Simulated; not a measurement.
# ScC (Fm-3m): reference runs

Reference runs on ScC: the cell as given and a disturbed copy.

Program: an electronic-structure code. These are calculated values, not measurements. Logs are shortened: lines on timing, memory, paths and dates and some standing lists are left out, and cuts for length are marked.

## Step 1: Starting point

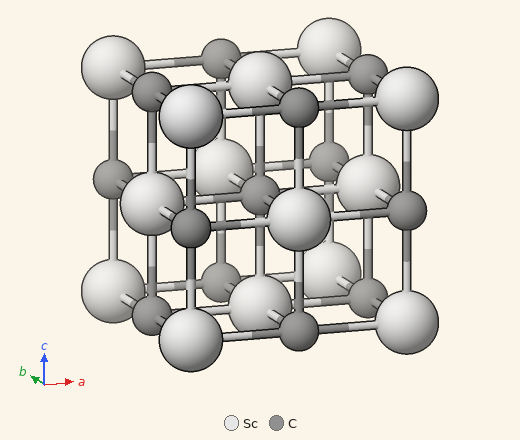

The structure, seen slightly off an axis (scandium white, carbon grey).

The cell comes from a database or a generator and needn't be the stable form of this composition.

## Step 2: Single point, PBE

input.yaml reads:

```yaml
crystal:
  lattice:
    - [0.0, 2.342873, 2.342873]
    - [2.342873, 0.0, 2.342873]
    - [2.342873, 2.342873, 0.0]
  atoms:
    - { symbol: Sc, position: [0.0, 0.0, 0.0] }
    - { symbol: C, position: [0.5, 0.5, 0.5] }
hamiltonian:
  xc: pbe
  pseudopotentials: { kind: paw }
kpoints:
  mp_grid: { grid: [10, 10, 10] }
scf:
  occupations: { method: fermi_dirac, width: 0.05 }
output:
  forces: true
  stress: true
  eigenvalues: true
```

Potentials or basis: built-in PAW.

Command:

```bash
dft run input.yaml --threads 2 --pin off --max-ram 5120MiB --backend cpu --events-out ev --progress --plain --runs-dir out
```

The log of the run:

```text
Warning: RAYON_NUM_THREADS=2 ignored (pool sized by the plan → 2); use --threads N
Engine: dft, aarch64-unknown-linux-gnu
Pseudopotentials: kind: paw
Pseudopotential: Sc, paw, valence charge 11, recommended cutoff 420 eV (normal), Sc.paw
Pseudopotential: C, paw, valence charge 4, recommended cutoff 420 eV (normal), C.paw
Functional definition: PBE
  parameter kappa = 0.804
  parameter beta = 0.06672455060314922
  exchange = pbe_x(kappa = kappa, mu = beta*pi^2/3)
  correlation = pbe_c(beta = beta)
Crystal: 2 atoms, lattice volume = 25.720 Å³
Basis set: ecut = 420 eV, 531 PW (Γ), exchange–correlation on 48×48×48 points (8 copies of the dense FFT grid, shifted against one another)
Bands: 12, of which v1, the nominal top of the filled ones, is band 8 counted from 1 (7 counted from 0)
Symmetry: 48 space group operations
Space group: Fm-3m (ITA 225), of the structure as read, at distance tolerance 3.0e-5 Å
k-points: 47 of 1000
Non-local potential: Sc, projectors of the file, l = 0: 3, l = 1: 2, l = 2: 3, l = 3: 1
Non-local potential: C, projectors of the file, l = 0: 2, l = 1: 2, l = 2: 1
PAW form: soft (Blöchl's): semilocal exchange-correlation on the pseudo side does not see the compensation charge
PAW one-centre angular grid: Sc, 590 points (default); XC on 64 Gauss nodes
PAW one-centre angular grid: C, 110 points (default); XC on 64 Gauss nodes
Initial density: superposition of atomic densities (neutral atoms: chi_scale 0, normalization atom), corrected by the library's trained network
Initial wavefunctions: pseudopotential atomic-orbital guess
Functional: x = pbe(κ = 0.804, μ = 0.2195149727645171), c = pbe(β = 0.06672455060314922)
SCF iter   1: F=—  HF=-2387.048598 eV  |F-HF|=—  |Δ(HF+E_count)|=         —  Δρ=2.40e-3  dr2=1.99e-3  ethr=1.77e-3  ⟨swp⟩=4.1  Hψ=2690  notcnv=0
preconditioner: auto → none  [metal: Δε(μ)=0.062 eV  Ē_g=18.553 eV  σ=0.050 eV  W_gap=0.29  n_scr=8 (ndim 8)  ℏωp=26.4 eV  f_vac=0.000  D(μ)=1.48/eV (n_scr^D=14)  sad-step TF]
SCF iter   2: F=—  HF=-2387.047540 eV  |F-HF|=—  |Δ(HF+E_count)|=   1.06e-3  Δρ=1.48e-3  dr2=8.04e-4  ethr=1.33e-5  ⟨swp⟩=1.0  Hψ=944  notcnv=0
SCF iter   3: F=—  HF=-2387.047407 eV  |F-HF|=—  |Δ(HF+E_count)|=   1.33e-4  Δρ=2.22e-4  dr2=1.45e-5  ethr=5.36e-6  ⟨swp⟩=2.4  Hψ=696  notcnv=0
SCF iter   4: F=—  HF=-2387.047404 eV  |F-HF|=—  |Δ(HF+E_count)|=   2.63e-6  Δρ=4.02e-5  dr2=2.38e-7  ethr=9.69e-8  ⟨swp⟩=2.0  Hψ=704  notcnv=0
iter 5 did not close the SCF: its close was put off for the readings that it lacked (scf_convergence_deferred on its scf_iter line)
SCF iter   5: F=-2387.047404 eV  HF=-2387.047404 eV  |F-HF|=9.98e-9  |Δ(HF+E_count)|=   2.15e-7  Δρ=7.94e-6  dr2=8.66e-9  ethr=1.59e-9  ⟨swp⟩=2.0  Hψ=707  notcnv=0
SCF iter   6: F=-2387.047404 eV  HF=-2387.047404 eV  |F-HF|=7.23e-11  |Δ(HF+E_count)|=   1.39e-8  Δρ=1.31e-6  dr2=3.69e-10  ethr=5.77e-11  ⟨swp⟩=2.1  Hψ=1677  notcnv=0
SCF 1 converged in 6 iterations: F = -2387.047404 eV  dr2 = 3.69e-10
SCF converged after 6 iterations
Free energy (F): -2387.047404 eV
Harris-Foulkes:  -2387.047404 eV  (|F-HF|=7.23e-11)
Internal energy: -2387.035304 eV  (E = F + TS)
E sigma→0 (E₀):  -2387.041354 eV
Entropy (-TS):   -0.012101 eV (-6.050 meV/atom)
Fermi energy:    10.373943 eV
--- Per-component energies (eV) ---
  E_band       = -119.376667
  E_kinetic    = 348.464622
  E_local      = -783.659663  (includes V_loc(G=0)·N_el)
  E_nonlocal   = 107.875466
  E_hartree    = 259.195933
  E_xc         = -153.087314
  E_vxc        = -189.666647  (∫ρ·V_xc dr)
  E_paw        = -1053.336755  (= ΣΔE_a)
  E_vpaw       = -120.782332  (= ΣTr[D̂ρ^β])
  E_aug_tail   = 0.000016  (compensation charges beyond the density's cutoff)
  E_ewald      = -1112.487609
  E_smearing   = -0.012101  (= −TS)
  E_closure    = 0.000000  (closes the sum)
  Σ components = -2387.047404   (vs F -2387.047404, Δ=0.00e0)
--- Forces (eV/Å), atoms counted from 1 ---
  atom   1  Sc    -0.00000000    -0.00000000    -0.00000000
  atom   2  C      0.00000000    -0.00000000     0.00000000
  max |Σ_I F_I| component: 4.27e-30 eV/Å
--- Stress (GPa, compression-positive) ---
       -0.517685       0.000000       0.000000
        0.000000      -0.517685      -0.000000
       -0.000000       0.000000      -0.517685
  P = ⅓ Tr σ = -0.5177 GPa (-5.177 kbar)
--- Band table (eV; the first three rows and the last of 47) ---
  k-point 0: bands = ["-37.1250", "-15.5936", "-15.5936", "-15.5936", "0.0918", "12.4850", "12.4850", "12.4850", "13.4439", "13.4439", "13.4439", "14.4965"]
  k-point 1: bands = ["-37.1195", "-15.6376", "-15.5975", "-15.5975", "0.2718", "11.5325", "11.7991", "11.7991", "13.6846", "13.6846", "13.9166", "15.2454"]
  k-point 2: bands = ["-37.1053", "-15.7509", "-15.6077", "-15.6077", "0.7778", "9.9986", "10.8302", "10.8302", "14.1512", "14.1512", "14.4039", "16.5933"]
  k-point 46: bands = ["-37.0489", "-15.8918", "-15.8200", "-15.7483", "2.1937", "8.8367", "9.2736", "9.5097", "14.2093", "15.4678", "16.2468", "16.8860"]
```

Wall time 0.52 s (2 threads of Arm Neoverse V2, shared host); peak memory 0.28 GiB.

Results:

```
Free energy            : -2387.0474 eV
Pressure               : -0.5 GPa
Band gap on the k mesh : none (metal or under the smearing width)
```

Levels at points of the mesh, in eV from the Fermi level:
| k point | band 6 | band 7 | band 8 | band 9 | band 10 | band 11 |
| --- | --- | --- | --- | --- | --- | --- |
| (0.00, 0.00, 0.00) | 2.11 | 2.11 | 2.11 | 3.07 | 3.07 | 3.07 |
| (0.00, 0.00, -0.50) | -3.65 | -0.96 | -0.96 | 5.24 | 5.24 | 5.84 |
| (0.00, -0.50, -0.50) | -1.78 | 0.80 | 0.84 | 0.84 | 5.10 | 5.87 |

## Step 3: Single point, PBE (atoms moved at random, drawn with an rms of 0.05 Å)

Edit input.yaml of step 2 so:

```diff
@@ -6,4 +6,4 @@
   atoms:
-    - { symbol: Sc, position: [0.0, 0.0, 0.0] }
-    - { symbol: C, position: [0.5, 0.5, 0.5] }
+    - { symbol: Sc, position: [0.00623, -0.001395, 0.00765] }
+    - { symbol: C, position: [0.492287, 0.513979, 0.506247] }
 hamiltonian:
```

Potentials or basis: built-in PAW.

Command:

```bash
dft run input.yaml --threads 2 --pin off --max-ram 5120MiB --backend cpu --events-out ev --progress --plain --runs-dir out
```

The log of the run:

```text
Warning: RAYON_NUM_THREADS=2 ignored (pool sized by the plan → 2); use --threads N
[... 9 set-up lines as earlier in the session ...]
Crystal: 2 atoms, lattice volume = 25.720 Å³
Basis set: ecut = 420 eV, 531 PW (Γ), exchange–correlation on 48×48×48 points (8 copies of the dense FFT grid, shifted against one another)
Bands: 12, of which v1, the nominal top of the filled ones, is band 8 counted from 1 (7 counted from 0)
Symmetry: 1 space group operations
Space group: P1 (ITA 1), of the structure as read, at distance tolerance 3.0e-5 Å
k-points: 504 of 1000 (time reversal used)
[... 2 set-up lines as earlier in the session ...]
[... 26 lines left out ...]
  E_local      = -783.940003  (includes V_loc(G=0)·N_el)
  E_nonlocal   = 107.892640
  E_hartree    = 259.323286
  E_xc         = -153.094156
  E_vxc        = -189.675669  (∫ρ·V_xc dr)
  E_paw        = -1053.343417  (= ΣΔE_a)
  E_vpaw       = -120.792044  (= ΣTr[D̂ρ^β])
  E_aug_tail   = 0.000016  (compensation charges beyond the density's cutoff)
  E_ewald      = -1112.365103
  E_smearing   = -0.011170  (= −TS)
  E_closure    = 0.000000  (closes the sum)
  Σ components = -2387.041407   (vs F -2387.041407, Δ=0.00e0)
--- Forces (eV/Å), atoms counted from 1 ---
  atom   1  Sc     0.16847414    -0.18642128     0.01653580
  atom   2  C     -0.16847158     0.18641816    -0.01653555
  max |Σ_I F_I| component: 3.12e-6 eV/Å
--- Stress (GPa, compression-positive) ---
       -0.345302       0.050566      -0.004710
        0.050566      -0.297864       0.005169
       -0.004710       0.005169      -0.566789
  P = ⅓ Tr σ = -0.4033 GPa (-4.033 kbar)
--- Band table (eV; the first three rows and the last of 504) ---
  k-point 0: bands = ["-37.1228", "-15.5925", "-15.5923", "-15.5912", "0.0924", "12.4168", "12.4287", "12.4437", "13.4448", "13.5018", "13.5113", "14.5149"]
  k-point 1: bands = ["-37.1174", "-15.6360", "-15.5963", "-15.5954", "0.2724", "11.4556", "11.7811", "11.8525", "13.6743", "13.6906", "13.9132", "15.2652"]
  k-point 2: bands = ["-37.1031", "-15.7494", "-15.6065", "-15.6057", "0.7783", "9.9740", "10.8260", "10.8522", "14.1389", "14.1474", "14.3947", "16.6071"]
  k-point 503: bands = ["-37.0655", "-16.0346", "-15.6330", "-15.6322", "2.6338", "6.7239", "9.4127", "9.4180", "15.6073", "15.6087", "16.2087", "18.2999"]
```

Run time: 5.3 s. Hardware: 2 threads of Arm Neoverse V2, shared host; peak memory 0.47 GiB.

Results:

```
Free energy            : -2387.0414 eV
Pressure               : -0.4 GPa
Largest force          : 0.252 eV/Å
Band gap on the k mesh : none (metal or under the smearing width)
```

Forces in eV/Å, atoms in the order of the input:
```
Sc   0.168 -0.186  0.017
C   -0.168  0.186 -0.017
```

Levels at points of the mesh, in eV from the Fermi level:
| k point | band 6 | band 7 | band 8 | band 9 | band 10 | band 11 |
| --- | --- | --- | --- | --- | --- | --- |
| (0.00, 0.00, 0.00) | 2.05 | 2.06 | 2.07 | 3.08 | 3.13 | 3.14 |
| (0.00, 0.00, -0.50) | -3.65 | -0.96 | -0.95 | 5.24 | 5.24 | 5.84 |
| (0.00, -0.50, 0.00) | -3.65 | -0.96 | -0.96 | 5.24 | 5.24 | 5.84 |
| (0.00, -0.50, -0.50) | -1.77 | 0.62 | 0.84 | 1.03 | 5.11 | 5.87 |
| (-0.50, 0.00, 0.00) | -3.65 | -0.96 | -0.96 | 5.24 | 5.24 | 5.84 |
| (-0.50, 0.00, -0.50) | -1.77 | 0.64 | 0.84 | 1.01 | 5.11 | 5.87 |
| (-0.50, -0.50, 0.00) | -1.77 | 0.56 | 0.83 | 1.10 | 5.12 | 5.88 |
| (-0.50, -0.50, -0.50) | -3.65 | -0.96 | -0.95 | 5.24 | 5.24 | 5.84 |
